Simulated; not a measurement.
# VO$_{2}$: single-point calculation

- system: VO$_{2}$ (P4₂/mnm, 6 atoms in the cell)
- method: DFT PBE, scalar-relativistic, plane waves, PAW, no spin polarisation

The structure derives from an entry of the Crystallography Open Database. Figures and captions count atoms from 1; the log counts them from 0 in places.

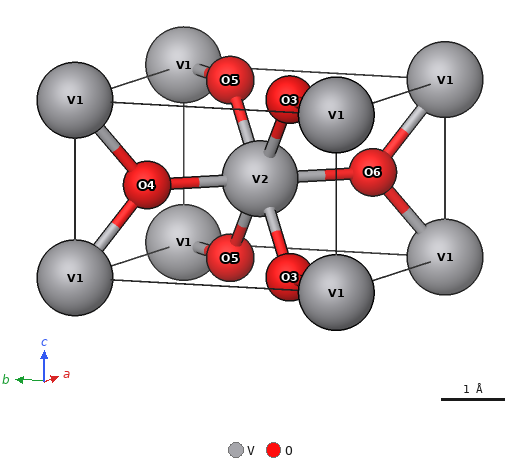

The structure as given in the input (ball-and-stick view of the cell of the calculation, seen at an oblique angle; atoms are numbered from 1 in the order of the input). An atom can appear more than once, as a periodic image.

**Results in brief**

```csv
quantity,value
outcome,converged
space group (tolerance 0.01 Å),P4₂/mnm (136)
electrons treated,50
free energy,−8098.5014 eV
Fermi energy,11.356 eV
gap on the k-point mesh,none (metallic)
pressure,2.19 GPa
largest force (length of the vector),0.535 eV/Å
hardware,"8 threads of Intel Xeon (Sapphire Rapids), 32 GiB of memory available, shared host"
peak memory,0.47 GiB
```

The run has no spin polarisation, so a magnetic state may lie lower.

**Input file**
```yaml
crystal:
  lattice:
    - [4.53, 0.0, 0.0]
    - [0.0, 4.53, 0.0]
    - [0.0, 0.0, 2.869]
  atoms:
    - { symbol: V, position: [0.0, 0.0, 0.0] }
    - { symbol: V, position: [0.5, 0.5, 0.5] }
    - { symbol: O, position: [0.305, 0.305, 0.0] }
    - { symbol: O, position: [0.195, 0.805, 0.5] }
    - { symbol: O, position: [0.695, 0.695, 0.0] }
    - { symbol: O, position: [0.805, 0.195, 0.5] }
basis:
  ecutwfc: 420
kpoints:
  mp_grid: { grid: [4, 4, 6] }
hamiltonian:
  xc: pbe
scf:
  occupations: { method: gaussian, width: 0.1 }
output:
  forces: true
  stress: true
  eigenvalues: true
```

Run as:
```bash
dft run input.yaml --threads 8 --pin off --max-ram 28672MiB --backend cpu --events-out ev --progress --plain --runs-dir out
```

**The program's output**
```
Engine: dft, x86_64-unknown-linux-gnu
Pseudopotentials: kind: paw
Pseudopotential: V, paw, valence charge 13, recommended cutoff 420 eV (normal), V.paw
Pseudopotential: O, paw, valence charge 6, recommended cutoff 420 eV (normal), O.paw
Functional definition: PBE
  parameter kappa = 0.804
  parameter beta = 0.06672455060314922
  exchange = pbe_x(kappa = kappa, mu = beta*pi^2/3)
  correlation = pbe_c(beta = beta)
Crystal: 6 atoms, lattice volume = 58.874 Å³
Basis set: ecut = 420 eV, 1153 PW (Γ), exchange–correlation on 64×64×40 points (8 copies of the dense FFT grid, shifted against one another)
Bands: 31, of which v1, the nominal top of the filled ones, is band 25 counted from 1 (24 counted from 0)
Symmetry: 16 space group operations
Space group: P42/mnm (ITA 136), of the structure as read, at distance tolerance 3.9e-5 Å
k-points: 24 of 96
Non-local potential: V, projectors of the file, l = 0: 3, l = 1: 2, l = 2: 3, l = 3: 1
Non-local potential: O, projectors of the file, l = 0: 2, l = 1: 2, l = 2: 1
PAW form: soft (Blöchl's): semilocal exchange-correlation on the pseudo side does not see the compensation charge
PAW one-centre angular grid: V, 590 points (default); XC on 64 Gauss nodes
PAW one-centre angular grid: O, 110 points (default); XC on 64 Gauss nodes
Initial density: superposition of atomic densities (neutral atoms: chi_scale 0, normalization atom), corrected by the library's trained network
Initial wavefunctions: pseudopotential atomic-orbital guess
Functional: x = pbe(κ = 0.804, μ = 0.2195149727645171), c = pbe(β = 0.06672455060314922)
SCF iter   1: F=—  HF=-8098.506105 eV  |F-HF|=—  |Δ(HF+E_count)|=         —  Δρ=9.95e-3  dr2=2.05e-2  ethr=1.77e-3  ⟨swp⟩=5.2  Hψ=2674  notcnv=0
preconditioner: auto → LDOS  [metal: Δε(μ)=0.068 eV  Ē_g=9.057 eV  σ=0.100 eV  W_gap=0.37  n_scr=18 (ndim 8)  ℏωp=28.2 eV  f_vac=0.028  D(μ)=6.37/eV (n_scr^D=80)  β→1.0]
SCF iter   2: F=—  HF=-8098.504061 eV  |F-HF|=—  |Δ(HF+E_count)|=   2.04e-3  Δρ=4.76e-3  dr2=5.35e-3  ethr=4.10e-5  ⟨swp⟩=2.1  Hψ=1492  notcnv=0
SCF iter   3: F=—  HF=-8098.501446 eV  |F-HF|=—  |Δ(HF+E_count)|=   2.62e-3  Δρ=6.38e-4  dr2=9.83e-5  ethr=1.07e-5  ⟨swp⟩=2.0  Hψ=1295  notcnv=0
SCF iter   4: F=—  HF=-8098.501405 eV  |F-HF|=—  |Δ(HF+E_count)|=   4.12e-5  Δρ=1.18e-4  dr2=2.91e-6  ethr=1.97e-7  ⟨swp⟩=2.3  Hψ=1182  notcnv=0
iter 5 did not close the SCF: its close was put off for the readings that it lacked (scf_convergence_deferred on its scf_iter line)
SCF iter   5: F=-8098.501404 eV  HF=-8098.501404 eV  |F-HF|=6.00e-8  |Δ(HF+E_count)|=   5.21e-7  Δρ=1.36e-5  dr2=4.42e-8  ethr=5.82e-9  ⟨swp⟩=2.0  Hψ=1287  notcnv=0
SCF iter   6: F=-8098.501404 eV  HF=-8098.501404 eV  |F-HF|=4.85e-9  |Δ(HF+E_count)|=   6.98e-8  Δρ=3.35e-6  dr2=2.94e-9  ethr=8.83e-11  ⟨swp⟩=3.9  Hψ=2728  notcnv=0
SCF 1 converged in 6 iterations: F = -8098.501404 eV  dr2 = 2.94e-9
  greatest PAW one-centre occupation: 1.000 electrons in one spin orbital (limit 2), on the V atom at site 1 (counted from 0), in its partial waves of l = 0
SCF converged after 6 iterations
Free energy (F): -8098.501404 eV
Harris-Foulkes:  -8098.501404 eV  (|F-HF|=4.85e-9)
Internal energy: -8098.470475 eV  (E = F + TS)
E sigma→0 (E₀):  -8098.485940 eV
Entropy (-TS):   -0.030929 eV (-5.155 meV/atom)
Fermi energy:    11.356078 eV
--- Per-component energies (eV) ---
  E_band       = -442.273412
  E_kinetic    = 1371.036604
  E_local      = -3566.334009  (includes V_loc(G=0)·N_el)
  E_nonlocal   = 91.525464
  E_hartree    = 1447.675357
  E_xc         = -555.530018
  E_vxc        = -706.765597  (∫ρ·V_xc dr)
  E_paw        = -2851.095312  (= ΣΔE_a)
  E_vpaw       = -527.096371  (= ΣTr[D̂ρ^β])
  E_aug_tail   = 0.010313  (compensation charges beyond the density's cutoff)
  E_ewald      = -4035.758874
  E_smearing   = -0.030929  (= −TS)
  E_closure    = -0.000000  (closes the sum)
  Σ components = -8098.501404   (vs F -8098.501404, Δ=0.00e0)
--- Forces (eV/Å), atoms counted from 1 ---
  atom   1  V      0.00000000    -0.00000000     0.00000000
  atom   2  V      0.00000000     0.00000000     0.00000000
  atom   3  O     -0.37825259    -0.37825259     0.00000000
  atom   4  O      0.37825259    -0.37825259     0.00000000
  atom   5  O      0.37825259     0.37825259     0.00000000
  atom   6  O     -0.37825259     0.37825259     0.00000000
  max |Σ_I F_I| component: 1.67e-16 eV/Å
--- Stress (GPa, compression-positive) ---
        4.966690       0.000000       0.000000
        0.000000       4.966690       0.000000
        0.000000       0.000000      -3.361834
  P = ⅓ Tr σ = 2.1905 GPa (21.905 kbar)
--- Band table (eV; the first three rows and the last of 24) ---
  k-point 0: bands = ["-54.4409", "-54.4311", "-28.3251", "-28.3031", "-28.2308", "-28.2308", "-28.1377", "-28.1377", "-9.0755", "-7.6627", "-7.0508", "-7.0508", "3.3221", "3.8772", "4.3725", "5.4880", "5.4880", "6.6742", "6.6742", "7.4520", "8.8462", "9.0888", "9.0888", "9.4630", "10.7931", "11.0010", "11.2945", "11.2945", "11.4340", "13.2646", "13.5142"]
  k-point 1: bands = ["-54.4323", "-54.4238", "-28.4105", "-28.3921", "-28.2128", "-28.2128", "-28.1309", "-28.1309", "-8.7894", "-7.5236", "-7.1564", "-7.1564", "3.7216", "4.1736", "4.7094", "5.1859", "5.1859", "6.6046", "7.2086", "7.2086", "7.7235", "8.4512", "8.4512", "9.3680", "11.2182", "11.2221", "11.4043", "11.7369", "11.7369", "13.3033", "13.6719"]
  k-point 2: bands = ["-54.4146", "-54.4096", "-28.5773", "-28.5675", "-28.1767", "-28.1767", "-28.1171", "-28.1171", "-8.1120", "-7.3685", "-7.3685", "-7.3244", "4.5791", "4.7434", "5.1833", "5.1833", "5.4304", "5.6711", "6.1708", "7.2516", "7.2516", "7.7427", "7.7427", "8.5570", "11.2868", "11.5276", "12.0603", "12.3761", "12.3761", "12.7200", "14.2084"]
  k-point 23: bands = ["-54.4041", "-54.4041", "-28.6560", "-28.6560", "-28.1599", "-28.1599", "-28.1108", "-28.1108", "-7.5766", "-7.5766", "-7.3613", "-7.3613", "4.5000", "4.5000", "4.5271", "4.5271", "5.7535", "5.7535", "6.4552", "6.4552", "8.1689", "8.1689", "8.7320", "8.7320", "11.5920", "11.5920", "12.0194", "12.0194", "12.1140", "12.1140", "14.8203"]
```

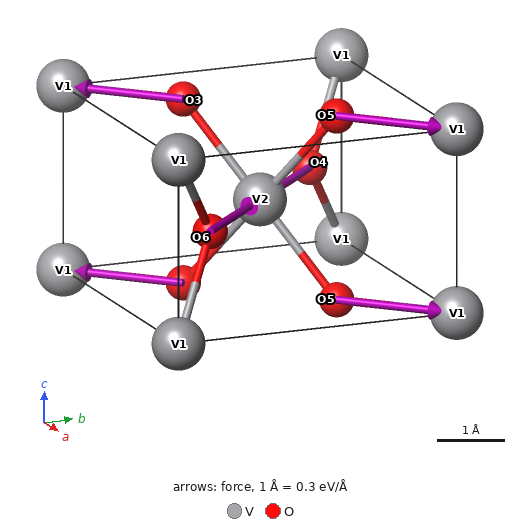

Forces on the atoms as pink arrows (ball-and-stick view of the cell of the calculation, seen slightly off an axis; atoms are numbered from 1 in the order of the input). The largest act on all 4 O atoms (0.53 eV/Å). The geometry is not a stationary point of this energy.

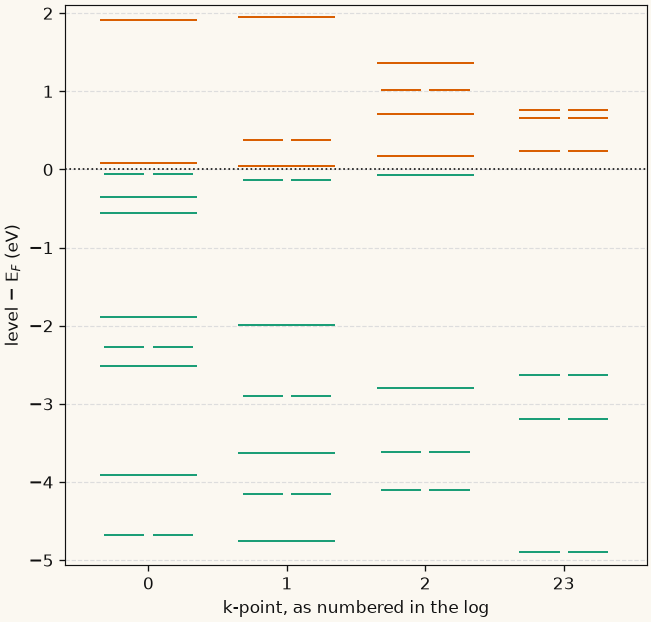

Kohn–Sham levels near the Fermi level (dotted) at the few k-points that the log prints; levels within 0.02 eV of each other stand side by side. The system is metallic on the full mesh.
